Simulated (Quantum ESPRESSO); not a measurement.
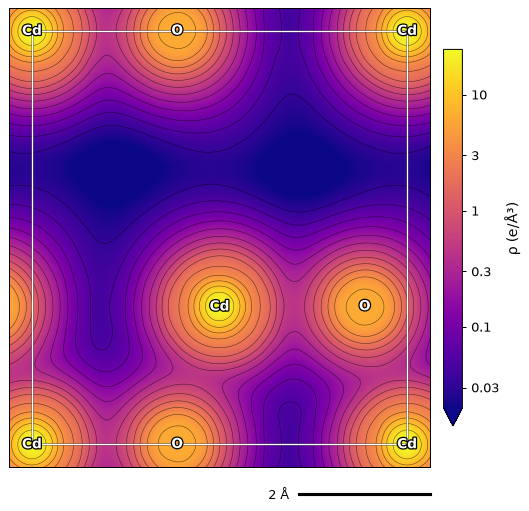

Figure 1: CdO. Valence pseudo-density on the (110) plane of the conventional cell.

Space group P6₃mc; a structure from a database of computed crystals, not necessarily the ambient phase; computed pressure about 3 GPa in this cell.

These are results of Kohn-Sham DFT of a periodic cell, PBE, SSSP 1.3 efficiency PBE in Quantum ESPRESSO, not measurements.

In a pseudopotential calculation such maps are meaningful between the atoms, not at the nuclei.

Question: Read the bonding off the picture.

Answer:
- Atoms in the plane: Cd and O.
- Cd–O (2.20 Å): ρ at the midpoint is about 0.46 e/Å³.
- Between the atoms the lowest density in this plane is 0.01 e/Å³.

Timing: the PBE single point behind this (4 atoms in its input) took 39 s of wall time on 2 MPI ranks of Arm Neoverse V1. The host was shared, so the time is rough. Quantum ESPRESSO was version 7.5.
